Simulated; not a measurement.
# C: geometry relaxation

C (P6₃/mmc, 4 atoms in the cell), computed with DFT r2SCAN+D3(BJ), scalar-relativistic, plane waves, PAW, no spin polarisation.

The structure derives from a Materials Project entry. Figures and captions count atoms from 1; the log counts them from 0 in places.

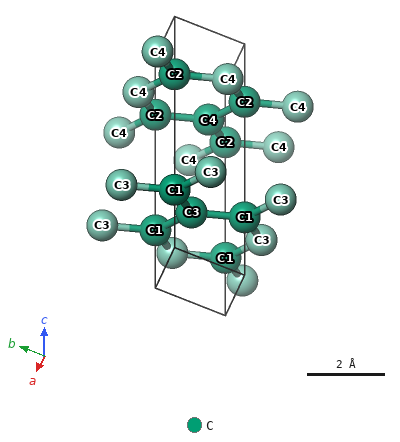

Figure 1. The structure as given in the input (ball-and-stick view of the cell of the calculation, seen at an oblique angle; neighbours outside the cell are drawn fainter; atoms are numbered from 1 in the order of the input).

The input
```yaml
crystal:
  lattice:
    - [2.4554526557, 0.0, 0.0]
    - [-1.2277263278, 2.1264843776, 0.0]
    - [0.0, 0.0, 6.7304039101]
  atoms:
    - { symbol: C, position: [0.0, 0.0, 0.25] }
    - { symbol: C, position: [0.0, 0.0, 0.75] }
    - { symbol: C, position: [0.3333333333, 0.6666666667, 0.25] }
    - { symbol: C, position: [0.6666666667, 0.3333333333, 0.75] }
basis:
  ecutwfc: 500
kpoints:
  mp_grid: { grid: [21, 21, 6] }
hamiltonian:
  xc: r2scan
  dispersion: d3bj
scf:
  occupations: { method: fermi_dirac, width: 0.15 }
output:
  forces: true
  stress: true
  eigenvalues: true
relax:
  adjacent_minimum: "off"
  f_tol: 0.001
  max_steps: 60
  cell: { stress_tol: 0.01 }
```

Machine: 2 threads of Intel Xeon @ 2.50GHz (Skylake/Cascade Lake), 128 GiB of memory available, shared host.

Launch command:
```bash
dft run input.yaml --threads 2 --pin off --max-ram 5120MiB --backend cpu --events-out ev --progress --plain --runs-dir out
```

Output
```
Warning: the engine holds no damping parameters fitted to this dispersion correction and functional, so the run takes those fitted to r2scan beside the three-body term, which d3bj leaves out (hamiltonian.dispersion, under Limitations)
Engine: dft, x86_64-unknown-linux-gnu
Pseudopotentials: kind: paw
Pseudopotential: C, paw, valence charge 4, recommended cutoff 500 eV (meta_gga), C.paw
Functional definition: r2SCAN
  parameter k0 = 0.174
  parameter k1 = 0.065
  parameter a1 = 4.9479
  exchange = r2scan_x(k0 = k0, k1 = k1, a1 = a1)
  correlation = r2scan_c
Crystal: 4 atoms, lattice volume = 35.143 Å³
Basis set: ecut = 500 eV, 883 PW (Γ), exchange–correlation on 72×72×200 points (64 copies of the dense FFT grid, shifted against one another)
Bands: 12, of which v1, the nominal top of the filled ones, is band 8 counted from 1 (7 counted from 0)
Symmetry: 24 space group operations
Space group: P63/mmc (ITA 194), of the structure as read, at distance tolerance 3.3e-5 Å
k-points: 192 of 2646
Non-local potential: C, projectors of the file, l = 0: 2, l = 1: 2, l = 2: 1
PAW form: soft (Blöchl's): semilocal exchange-correlation on the pseudo side does not see the compensation charge
PAW frozen core: C, regenerated for the run's functional (the file was generated under x = pbe(κ = 0.804, μ = 0.2195149727645171), c = pbe(β = 0.06672455060314922))
PAW one-centre angular grid: C, 302 points (default); XC on 239 of its mesh's 2573 points in the sphere
Initial density: superposition of atomic densities (neutral atoms: chi_scale 0, normalization atom), corrected by the library's trained network
Initial wavefunctions: pseudopotential atomic-orbital guess
Functional: x = r2scan, c = r2scan; τ floored in thin density (d = 2e-4 eV/Å³)
SCF iter   1: F=—  HF=-1006.897726 eV  |F-HF|=—  |Δ(HF+E_count)|=         —  Δρ=7.50e-3  dr2=6.00e-3  dr2_τ=8.25e-1  ethr=1.77e-3  ⟨swp⟩=5.6  Hψ=12886  notcnv=0
preconditioner: auto → none  [metal: Δε(μ)=0.357 eV  Ē_g=16.703 eV  σ=0.150 eV  W_gap=0.42  n_scr=4 (ndim 8)  ℏωp=25.1 eV  f_vac=0.002  D(μ)=0.05/eV (n_scr^D=0)  sad-step TF]
SCF iter   2: F=—  HF=-1006.973073 eV  |F-HF|=—  |Δ(HF+E_count)|=   7.53e-2  Δρ=5.37e-3  dr2=3.35e-3  dr2_τ=1.45e-4  ethr=3.75e-5  ⟨swp⟩=2.0  Hψ=6114  notcnv=0
SCF iter   3: F=—  HF=-1006.973115 eV  |F-HF|=—  |Δ(HF+E_count)|=   4.15e-5  Δρ=1.46e-3  dr2=4.36e-4  dr2_τ=1.47e-4  ethr=2.10e-5  ⟨swp⟩=2.2  Hψ=3695  notcnv=0
SCF iter   4: F=—  HF=-1006.973034 eV  |F-HF|=—  |Δ(HF+E_count)|=   8.08e-5  Δρ=8.22e-4  dr2=1.00e-4  dr2_τ=9.15e-6  ethr=2.72e-6  ⟨swp⟩=2.4  Hψ=3868  notcnv=0
SCF iter   5: F=—  HF=-1006.973023 eV  |F-HF|=—  |Δ(HF+E_count)|=   1.08e-5  Δρ=1.04e-4  dr2=2.51e-6  dr2_τ=3.68e-7  ethr=6.28e-7  ⟨swp⟩=2.7  Hψ=3995  notcnv=0
SCF iter   6: F=—  HF=-1006.973024 eV  |F-HF|=—  |Δ(HF+E_count)|=   6.60e-7  Δρ=6.03e-5  dr2=5.18e-7  dr2_τ=4.97e-8  ethr=1.57e-8  ⟨swp⟩=2.0  Hψ=3739  notcnv=0
SCF iter   7: F=-1006.973024 eV  HF=-1006.973024 eV  |F-HF|=2.87e-9  |Δ(HF+E_count)|=   7.22e-9  Δρ=1.33e-5  dr2=2.62e-8  dr2_τ=1.70e-9  ethr=6.25e-10  ⟨swp⟩=3.2  Hψ=9709  notcnv=0
the search or the solves at the SCF's close seem to have found levels that the self-consistency loop had missed (the run counts 1). By its estimate they hold under 1e-12 electrons; where the run keeps them, the occupations were computed again with them
SCF 1 converged in 7 iterations: F = -1006.973024 eV  dr2 = 2.62e-8
  greatest PAW one-centre occupation: 0.687 electrons in one spin orbital (limit 2), on the C atom at site 1 (counted from 0), in its partial waves of l = 0
relax step   1: F+E_penalty+E_count = -1006.97302382 eV  Δ(F+E_penalty+E_count) = +0.000e0 eV  max|allowed force component| = 3.053e-16 eV/Å  Δτ_max = 0.0000 Å  P = +0.010 GPa  Ω = 35.143 Å³  (7 SCF iters, dr2 threshold 1.00e-7 eV, accepted)
Initial density: handed on by an earlier stage of this run
Initial wavefunctions: those handed on with the density
iter 1 solved again at ethr=3.06e-10 eV; its pass at ethr=3.10e-3 eV (dr2=4.89e-8 eV) is discarded
SCF iter   1: F=—  HF=-1006.973024 eV  |F-HF|=—  |Δ(HF+E_count)|=         —  Δρ=1.57e-5  dr2=5.00e-8  dr2_τ=8.64e-9  ethr=3.06e-10  ⟨swp⟩=1.0  Hψ=16113  notcnv=0
preconditioner: auto → none  [metal: Δε(μ)=0.351 eV  Ē_g=16.718 eV  σ=0.150 eV  W_gap=0.41  n_scr=4 (ndim 8)  ℏωp=25.1 eV  f_vac=0.000  D(μ)=0.05/eV (n_scr^D=0)]
SCF iter   2: F=—  HF=-1006.973024 eV  |F-HF|=—  |Δ(HF+E_count)|=   1.50e-8  Δρ=6.12e-6  dr2=5.57e-9  dr2_τ=5.53e-10  ethr=3.06e-10  ⟨swp⟩=2.7  Hψ=3781  notcnv=0
SCF iter   3: F=-1006.973024 eV  HF=-1006.973024 eV  |F-HF|=3.66e-11  |Δ(HF+E_count)|=  1.23e-10  Δρ=1.08e-6  dr2=1.56e-10  dr2_τ=2.47e-11  ethr=3.43e-12  ⟨swp⟩=3.1  Hψ=9979  notcnv=0
SCF 2 converged in 3 iterations: F = -1006.973024 eV  dr2 = 1.56e-10
relax step   2: F+E_penalty+E_count = -1006.97302365 eV  Δ(F+E_penalty+E_count) = +1.673e-7 eV  max|allowed force component| = 4.718e-16 eV/Å  Δτ_max = 0.0000 Å  P = +0.001 GPa  Ω = 35.143 Å³  energy of the carried Pulay correction = -1.946e-7 eV  (3 SCF iters, dr2 threshold 5.48e-10 eV, accepted)
Initial wavefunctions: pseudopotential atomic-orbital guess (no wavefunctions were taken with the density)
iter 1 solved again at ethr=1.54e-7 eV; its pass at ethr=3.10e-3 eV (dr2=2.47e-5 eV) is discarded
SCF iter   1: F=—  HF=-1006.973024 eV  |F-HF|=—  |Δ(HF+E_count)|=         —  Δρ=1.24e-6  dr2=1.89e-10  dr2_τ=2.68e-11  ethr=1.54e-7  ⟨swp⟩=4.0  Hψ=20008  notcnv=0
eigensolver tolerance schedule: the retry pair's looser diagonalisation over-reported the residual by 130303.58 of it (diagonalisation noise at an unbounded share of the residual, at the tolerance the schedule requests for it); recorded, not acted on — ethr = c·dr2/N_el stays at c = 1.0e-1
SCF iter   2: F=—  HF=-1006.973024 eV  |F-HF|=—  |Δ(HF+E_count)|=   5.58e-8  Δρ=4.74e-7  dr2=3.65e-11  dr2_τ=1.16e-11  ethr=1.18e-12  ⟨swp⟩=3.8  Hψ=5997  notcnv=0
SCF iter   3: F=—  HF=-1006.973024 eV  |F-HF|=—  |Δ(HF+E_count)|=  1.61e-11  Δρ=2.23e-7  dr2=6.71e-12  dr2_τ=9.15e-13  ethr=1.00e-12  ⟨swp⟩=1.0  Hψ=2304  notcnv=0
SCF iter   4: F=-1006.973024 eV  HF=-1006.973024 eV  |F-HF|=1.14e-12  |Δ(HF+E_count)|=  6.37e-12  Δρ=6.73e-8  dr2=1.40e-12  dr2_τ=2.72e-13  ethr=1.00e-12  ⟨swp⟩=6.7  Hψ=11422  notcnv=0
SCF 3 converged in 4 iterations: F = -1006.973024 eV  dr2 = 1.40e-12
relax step   3: F+E_penalty+E_count = -1006.97302388 eV  Δ(F+E_penalty+E_count) = -2.266e-7 eV  max|allowed force component| = 4.903e-16 eV/Å  Δτ_max = 0.0000 Å  P = +0.001 GPa  Ω = 35.143 Å³  stress off target by 1.60e-3 GPa  SCF on the basis re-selected at this cell (its energy is not comparable with the rows above)  (4 SCF iters)
```

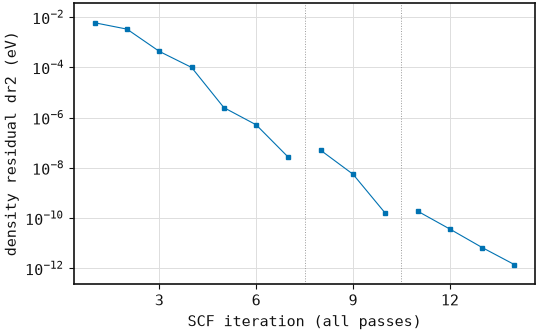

Figure 2. Convergence of the self-consistent field: density residual dr2 against the SCF iteration. The dotted lines part the SCF passes of the relaxation: geometry steps, rejected trials and re-solves on a re-selected basis. The passes take 7, 3 and 4 iterations.

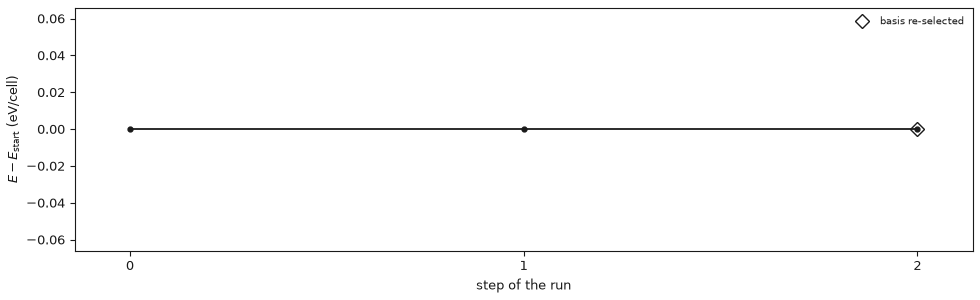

Figure 3. Progress of the relaxation, step by step (the first geometry is step 0 here and step 1 in the log). No atom moves by more than 0.005 Å. The cell stays as it was. The space group stays P6_3/mmc (No. 194). The energy rises by next to nothing (0.0 meV per cell of the calculation) in 1 geometry step. All forces vanish by symmetry. The pressure goes from 0.01 to 0.00 GPa. A last SCF at the same geometry on a re-selected plane-wave basis shifts the energy by next to nothing (0.0 meV per cell of the calculation). (Atoms are counted from 1 in the order of the input.)

```
basis re-selected at this cell: Δ(F+E_penalty+E_count) = -2.266e-7 eV, ΔP = -0.000 GPa vs the last step (what re-selecting the basis moved, of the pressure what is left beyond the Pulay correction that the steps carried, after the strain that the cell walked since its last selection, with what the two solves' SCF thresholds leave and, on support functions, any second-order correction that the steps lacked; it is no measure of the basis error at this ecutwfc). This SCF's stress stands 1.60e-3 GPa from its target on what of the cell is left free (relax.cell.stress_tol is 1.00e-2 GPa) and its largest allowed force component is 4.90e-16 eV/Å (relax.f_tol is 1.00e-3 eV/Å): within both
SCF converged after 4 iterations
Free energy (F): -1006.973024 eV
Harris-Foulkes:  -1006.973024 eV  (|F-HF|=1.14e-12)
Internal energy: -1006.968725 eV  (E = F + TS)
E sigma→0 (E₀):  -1006.970874 eV
Entropy (-TS):   -0.004299 eV (-1.075 meV/atom)
Fermi energy:    7.004123 eV
--- Per-component energies (eV) ---
  E_band       = -44.210945
  E_kinetic    = 363.710647
  E_local      = -613.286817  (includes V_loc(G=0)·N_el)
  E_nonlocal   = 107.829202
  E_hartree    = 185.835420
  E_xc         = -188.978869
  E_vxc        = -261.711068  (∫ρ·V_xc dr)
  E_paw        = -403.524471  (= ΣΔE_a)
  E_vpaw       = -27.025348  (= ΣTr[D̂ρ^β])
  E_aug_tail   = 0.000021  (compensation charges beyond the density's cutoff)
  E_vtau       = 14.601561  (kinetic-family band-sum trace: ∫τ·v_τ [+ j·A + Jᵃ·Aᵃ] dr)
  E_ewald      = -458.150405
  E_disp       = -0.304358  (pairwise vdW)
  E_core_change = -0.099095  (= ΣΔE_core)
  E_smearing   = -0.004299  (= −TS)
  E_closure    = -0.000000  (closes the sum)
  Σ components = -1006.973024   (vs F -1006.973024, Δ=0.00e0)
--- Forces (eV/Å), atoms counted from 1 ---
  atom   1  C      0.00000000     0.00000000    -0.00000000
  atom   2  C     -0.00000000    -0.00000000     0.00000000
  atom   3  C      0.00000000    -0.00000000     0.00000000
  atom   4  C     -0.00000000     0.00000000    -0.00000000
  max |Σ_I F_I| component: 1.48e-16 eV/Å
--- Stress (GPa, compression-positive) ---
        0.001599       0.000000       0.000000
        0.000000       0.001599       0.000000
        0.000000       0.000000       0.000273
  P = ⅓ Tr σ = 0.0012 GPa (0.012 kbar)
--- Band table (eV; the first three rows and the last of 192) ---
  k-point 0: bands = ["-13.9885", "-13.6987", "-2.0436", "-0.0570", "3.7649", "3.7649", "3.7834", "3.7834", "11.3911", "15.7518", "15.7518", "15.8051"]
  k-point 1: bands = ["-13.9701", "-13.7193", "-1.9311", "-0.2195", "3.7662", "3.7662", "3.7822", "3.7822", "11.7432", "15.7553", "15.7553", "15.8013"]
  k-point 2: bands = ["-13.9193", "-13.7746", "-1.6126", "-0.6342", "3.7695", "3.7695", "3.7788", "3.7788", "12.7210", "15.7647", "15.7647", "15.7914"]
  k-point 191: bands = ["-6.5149", "-6.5149", "-6.5093", "-6.5093", "-4.1688", "-4.1688", "6.9944", "6.9944", "7.0025", "7.0025", "17.5576", "17.5576"]
--- Relaxed structure (2 steps of the walk, 2 accepted, 1 SCFs on fresh bases) ---
  F+E_penalty+E_count = -1006.97302388 eV   max|allowed force component| = 4.903e-16 eV/Å   (the final SCF, on the basis selected at the relaxed cell)
  cell:  # Å, volume = 35.1430 Å³
    - [2.455472273334607, -2.8867703200149712e-11, -1.2031298665066478e-35]
    - [-1.2277361366423032, 2.12650136701053, -3.566199180741068e-35]
    - [-3.297782972735264e-35, -1.3191131890941057e-34, 6.7303613342590625]
  atoms:
    - { symbol: C, position: [-3.218982589434779e-32, -3.0914127308421685e-32, 0.25] }
    - { symbol: C, position: [3.88829307905739e-32, 3.091412730851255e-32, 0.7499999999999999] }
    - { symbol: C, position: [0.33333333333333337, 0.6666666666666667, 0.25] }
    - { symbol: C, position: [0.6666666666666667, 0.33333333333333337, 0.7499999999999999] }
```

Trajectory as extended XYZ (Å, eV, eV/Å), 3 frames, from step=1 to step=3
```
4
Lattice="2.4555 0.0000 0.0000 -1.2277 2.1265 0.0000 0.0000 0.0000 6.7304" Properties=species:S:1:pos:R:3:forces:R:3 step=1 energy=-1006.97302 pressure_GPa=0.01
C     0.0000    0.0000    1.6826    0.0000   0.0000   0.0000
C     0.0000    0.0000    5.0478    0.0000   0.0000   0.0000
C     0.0000    1.4177    1.6826    0.0000   0.0000   0.0000
C     1.2277    0.7088    5.0478    0.0000   0.0000   0.0000
4
Lattice="2.4555 0.0000 0.0000 -1.2277 2.1265 0.0000 0.0000 0.0000 6.7304" Properties=species:S:1:pos:R:3:forces:R:3 step=2 energy=-1006.97302 pressure_GPa=0.00
C     0.0000    0.0000    1.6826    0.0000   0.0000   0.0000
C     0.0000    0.0000    5.0478    0.0000   0.0000   0.0000
C     0.0000    1.4177    1.6826    0.0000   0.0000   0.0000
C     1.2277    0.7088    5.0478    0.0000   0.0000   0.0000
4
Lattice="2.4555 0.0000 0.0000 -1.2277 2.1265 0.0000 0.0000 0.0000 6.7304" Properties=species:S:1:pos:R:3:forces:R:3 step=3 energy=-1006.97302 pressure_GPa=0.00
C     0.0000    0.0000    1.6826    0.0000   0.0000   0.0000
C     0.0000    0.0000    5.0478    0.0000   0.0000   0.0000
C     0.0000    1.4177    1.6826    0.0000   0.0000   0.0000
C     1.2277    0.7088    5.0478    0.0000   0.0000   0.0000
```

Key numbers

```csv
quantity,value
outcome,converged
space group (tolerance 0.01 Å),P6₃/mmc (194)
electrons treated,16
free energy,−1006.9730 eV
Fermi energy,7.004 eV
gap on the k-point mesh,none (metallic)
pressure,0.00 GPa
final volume,35.14 Å³
largest force (length of the vector) at the end,under 0.001 eV/Å
final cell,"a = 2.455 Å, b = 2.455 Å, c = 6.730 Å, α = 90.00°, β = 90.00°, γ = 120.00°"
wall time,16 s (CPU time 29 s)
peak memory,0.52 GiB
```

Remarks

Results are sensitive to the k-point mesh. Notes on the run: the dispersion correction has no parameters fitted for this combination and takes those fitted for r2SCAN with other terms.
